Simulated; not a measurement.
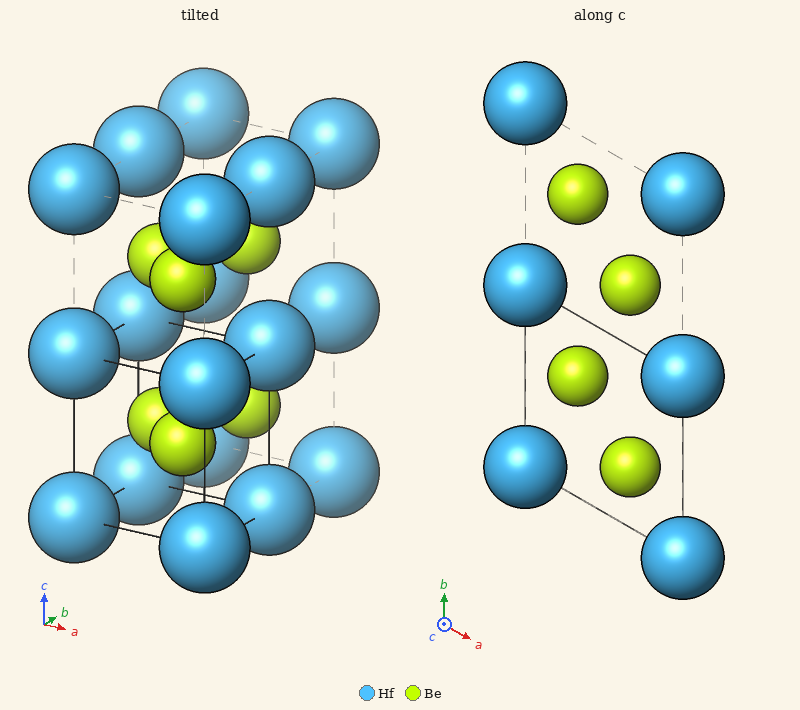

The figure gives a spheres-only picture of the atoms, viewed slightly off an axis and along the c axis. Shown are 1×2×2 repeats of the conventional unit cell, one of them outlined in solid lines.

It has the composition HfBe2. It is primitive hexagonal, space group P6/mmm (No. 191). It belongs to the family called AlB₂ type. Atoms per cell: 3 (1 Hf, 2 Be). The Hf atoms are each bonded to twelve Be. Each Be atom has six Hf and three Be around it. Some metal-metal contacts may not be counted.

Starting structure: a structure based on an entry of the Materials Project. Earlier steps of the study may have refined or changed the cell and positions. It was run through an electronic-structure code as a DFT input.

Timing: the PBE single point behind this (12 atoms in its input) took 49 s (wall time) on 2 threads of Arm Neoverse V2, with a peak memory of 1.2 GiB. The host was shared, so the time is rough. The program was a development build.
